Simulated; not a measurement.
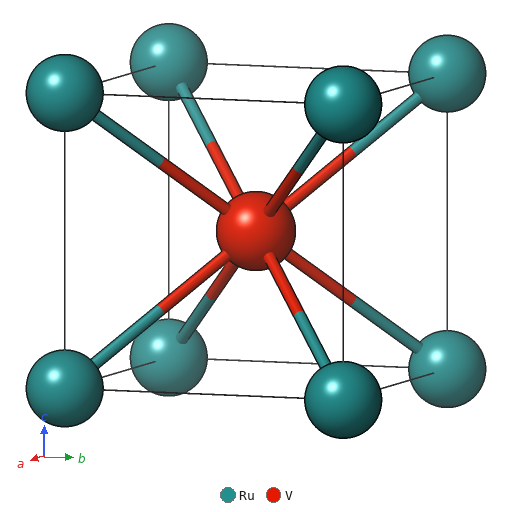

System: VRu, space group Pm-3m (No. 221). The picture shows the conventional cell.

Structure:
```cif
data_structure
_symmetry_space_group_name_H-M 'P 1'
_symmetry_Int_Tables_number 1
_cell_length_a 2.9900
_cell_length_b 2.9900
_cell_length_c 2.9900
_cell_angle_alpha 90.000
_cell_angle_beta 90.000
_cell_angle_gamma 90.000
_cell_volume 26.73
loop_
_atom_site_label
_atom_site_type_symbol
_atom_site_fract_x
_atom_site_fract_y
_atom_site_fract_z
_atom_site_occupancy
Ru1 Ru 0.00000 0.00000 0.00000 1
V1 V 0.50000 0.50000 0.50000 1
```

How it was computed, with an electronic-structure code: plane-wave DFT, collinear spins; energies at scaled volumes of the given cell, shape and fractions fixed, counted from the fit's minimum, third-order Birch-Murnaghan fit. Level: PBEsol, collinear spin.

| setting | value |
| --- | --- |
| k mesh | 9×9×9 |
| occupations | Fermi–Dirac |
| smearing width | 0.05 eV |
| potentials | built-in PAW |
| wave cutoff | 420 eV |
| density cutoff | 1680 eV |

What does the calculation give for the energy and pressure against volume? The volume takes the values 12.56, 12.83, 13.10, 13.37, 13.63, 13.90, 14.17 Å³/atom.

A third-order Birch–Murnaghan fit gives V0 = 13.12 Å³/atom, B0 = 267 GPa and B′ = 4.9. The energy is 21.61 meV/atom at volume 12.56 Å³/atom and 59.70 meV/atom at 14.17 Å³/atom; the lowest computed point is at volume 13.10 Å³/atom (0.04 meV/atom), in a single well. The pressure falls from 12.96 GPa at volume 12.56 Å³/atom to −17.02 GPa at 14.17 Å³/atom, and changes sign near 13.12 Å³/atom.

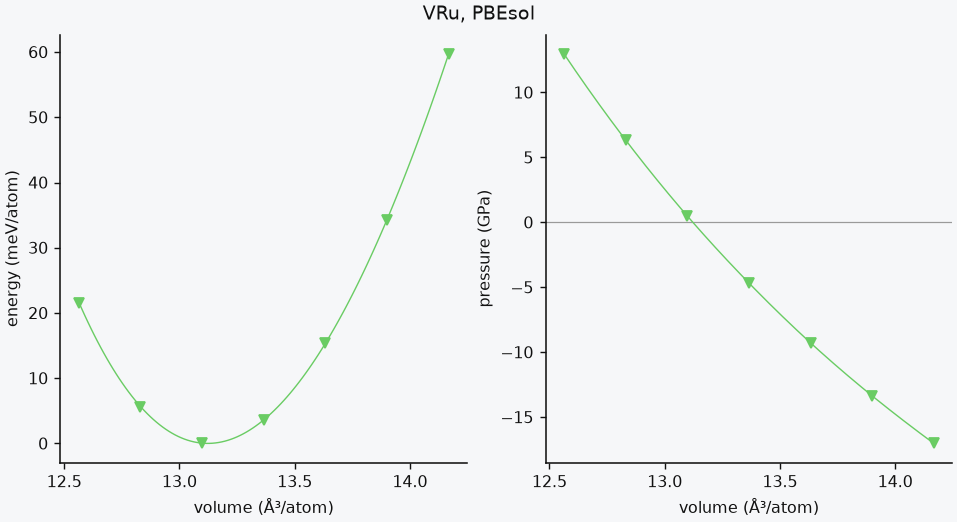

Run time: the PBEsol equation of state behind this (2 atoms in its input) needed 26 s of wall time on 2 threads of Arm Neoverse V2. The host was shared, and the program was a development build.
